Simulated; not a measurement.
Given this structure:

```yaml
crystal:
  lattice:
    - [4.22883, 0.00000, 0.00000]
    - [-2.11442, 3.66227, 0.00000]
    - [0.00000, 0.00000, 20.70153]
  atoms:
    - { symbol: In, position: [0.33333, 0.66667, 0.29152] }
    - { symbol: Ga, position: [0.00000, 0.00000, 0.12479] }
    - { symbol: As, position: [0.00000, 0.00000, 0.00475] }
    - { symbol: As, position: [0.33333, 0.66667, 0.16227] }
    - { symbol: In, position: [0.00000, 0.00000, 0.62486] }
    - { symbol: Ga, position: [0.66667, 0.33333, 0.45812] }
    - { symbol: As, position: [0.66667, 0.33333, 0.33808] }
    - { symbol: As, position: [0.00000, 0.00000, 0.49560] }
    - { symbol: In, position: [0.66667, 0.33333, 0.95819] }
    - { symbol: Ga, position: [0.33333, 0.66667, 0.79146] }
    - { symbol: As, position: [0.33333, 0.66667, 0.67142] }
    - { symbol: As, position: [0.66667, 0.33333, 0.82894] }
```

**Summarise the structure in words.**

Its composition is InGaAs$_{2}$. Its lattice is rhombohedral (trigonal R), its space group R3m (No. 160). It has 12 atoms to the cell (3 In, 3 Ga, 6 As). Each In atom has four As in a tetrahedral arrangement at 2.62 to 2.68 Å around it. Ga is surrounded by four As in a tetrahedral arrangement at 2.48 to 2.56 Å. As takes two kinds of site: 3a with three In and one Ga in a tetrahedral arrangement (2.62 Å to In, 2.48 Å to Ga); 3a with three Ga and one In in a tetrahedral arrangement (2.56 Å to Ga, 2.68 Å to In). The bonds build a three-dimensional framework.

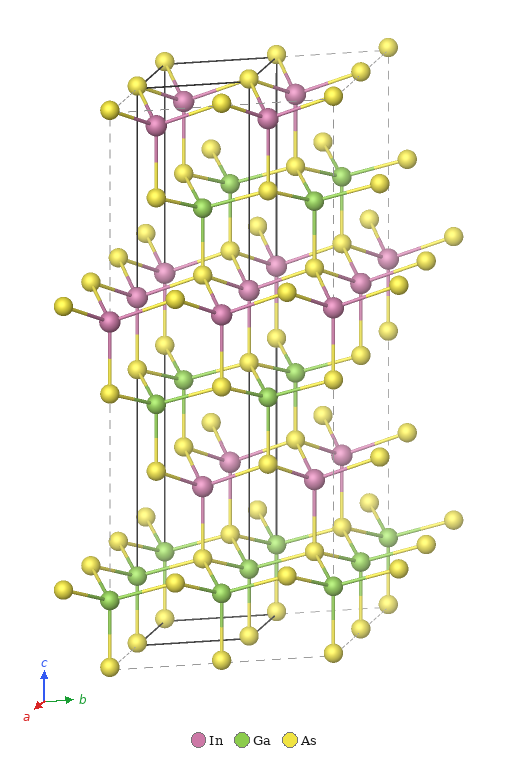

The crystal in a ball-and-stick representation, seen slightly off an axis. One conventional unit cell is drawn solid; the view covers 2×2×1 cells. Some atoms of the next cells are drawn as well. Colours: indium pink, gallium green, arsenic yellow.

It goes back to a structure listed in the Materials Project. Earlier steps of the study, as a rule a relaxation of our own, may have changed the cell and positions, so they can lie some per cent off the listed ones. It was run through an electronic-structure code as a DFT input.

Run time: a run of the r2SCAN single point behind this (4 atoms in its input) took 2.3 min on one thread of virtual AMD Turin (Zen 5), with a peak memory of 1 GiB. Launch command: `dft run input.yaml --threads 1 --pin off --max-ram 2560MiB --backend cpu --events-out ev --progress --plain --runs-dir out`. The host was shared with other jobs. The program was a development build.
